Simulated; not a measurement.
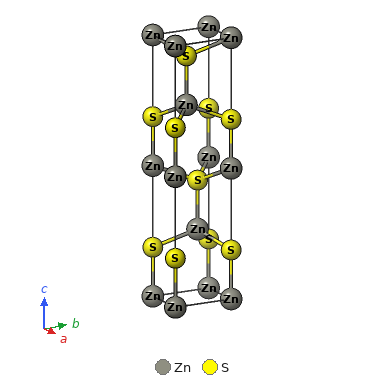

System: ZnS, space group P6_3mc (No. 186). The picture shows the cell.

The given structure:
```
CELL_PARAMETERS angstrom
3.82270 0.00000 0.00000
-1.91135 3.31056 0.00000
0.00000 0.00000 12.52000
ATOMIC_POSITIONS crystal
Zn 0.00000 0.00000 0.00000
Zn 0.00000 0.00000 0.50000
Zn 0.33333 0.66667 0.25000
Zn 0.66667 0.33333 0.75000
S 0.00000 0.00000 0.18750
S 0.00000 0.00000 0.68750
S 0.33333 0.66667 0.43750
S 0.66667 0.33333 0.93750
```

How it was computed, with an electronic-structure code: one atom of a crystal moved along a line, all else fixed, by plane-wave density functional theory with PAW datasets, free energies less that of the undisturbed cell; scalar-relativistic. Level: r2SCAN, no spin polarisation.

- wave cutoff: 500 eV
- k mesh: 6×6×2
- occupations: Gaussian
- smearing width: 0.05 eV
- k shift: (0, 0, 0) (mesh steps)
- start: as given
- moved atom: 3
- direction: (0, 0, 1) (Cartesian unit vector)

Predict the energy change against displacement. The displacement takes the values −0.4500, −0.3375, −0.2250, −0.1125, 0.0000, 0.1125, 0.2250, 0.3375, 0.3938, 0.4500 Å.

The energy rises on both sides of the starting structure, which is therefore the lowest of these points. The energy change is 0.54 eV/cell at displacement −0.4500 Å and 1.46 eV/cell at 0.4500 Å; the lowest computed point is at displacement 0.0000 Å (0.00 eV/cell), and no other minimum shows. The harmonic force constant k (E = k x²/2 near the start) is 8.37 eV/Å².

```
displacement (Å)  energy change (eV/cell)
         -0.4500                     0.54
         -0.3375                     0.34
         -0.2250                     0.17
         -0.1125                     0.05
          0.0000                     0.00
          0.1125                     0.06
          0.2250                     0.27
          0.3375                     0.70
          0.3938                     1.04
          0.4500                     1.46
```

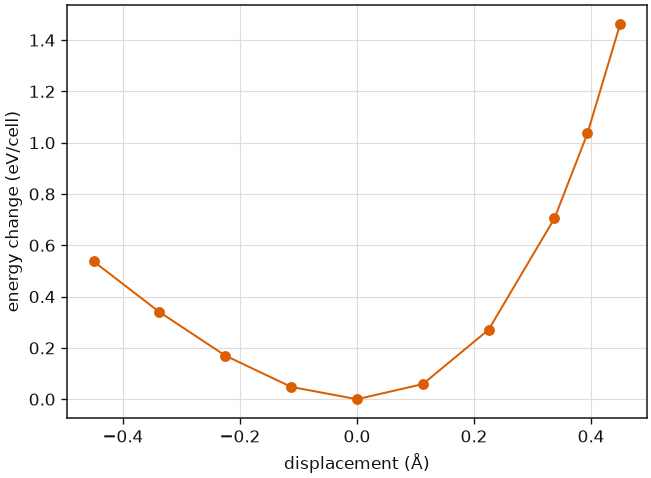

Limits of the calculation: reference crystal is not relaxed.

Run times: 10 of the runs behind this (r2SCAN single point; inputs of 8 atoms) took 9.4 to 12 s of wall time each (median 9.9 s), on 2 threads of Arm Neoverse V2. Launch command: `dft run input.yaml --threads 2 --pin off --max-ram 5120MiB --backend cpu --events-out ev --progress --plain --runs-dir out`. The hosts were shared, and the program was a development build.
